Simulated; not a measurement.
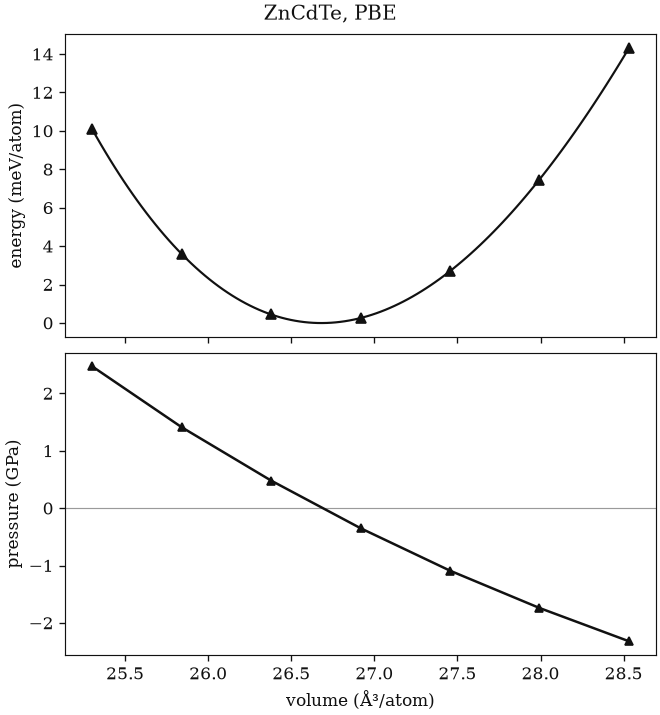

Calculation: plane-wave DFT, no spin polarisation; energies at scaled volumes of the given cell, shape and fractions fixed, counted from the fit's minimum, third-order Birch-Murnaghan fit. Level: PBE.

k mesh 6×6×5; occupations Fermi–Dirac; smearing width 0.05 eV; potentials built-in PAW; wave cutoff 420 eV; density cutoff 1680 eV.

Cell as given: a = 5.139 Å, b = 5.139 Å, c = 6.863 Å, α = 108.59°, β = 108.59°, γ = 90.74°; 6 atoms.

**Figure.** Energy and pressure against volume for ZnCdTe, space group Cc (No. 9).

A third-order Birch–Murnaghan fit gives V0 = 26.68 Å³/atom, B0 = 40.8 GPa and B′ = 5.0. The energy is 10.08 meV/atom at volume 25.30 Å³/atom and 14.30 meV/atom at 28.53 Å³/atom; the lowest computed point is at volume 26.92 Å³/atom (0.26 meV/atom). The pressure falls from 2.47 GPa at volume 25.30 Å³/atom to −2.32 GPa at 28.53 Å³/atom, and changes sign near 26.69 Å³/atom.

Caveats: the atomic fractions, and in a volume scan the shape, are frozen while scaling, which makes layered, chain and framework solids too stiff.

The PBE equation of state behind this (6 atoms in its input) needed 5.2 min on 2 threads of Intel Xeon at 2.5 GHz (Skylake/Cascade Lake). The host was shared with other jobs. The program was a development build.
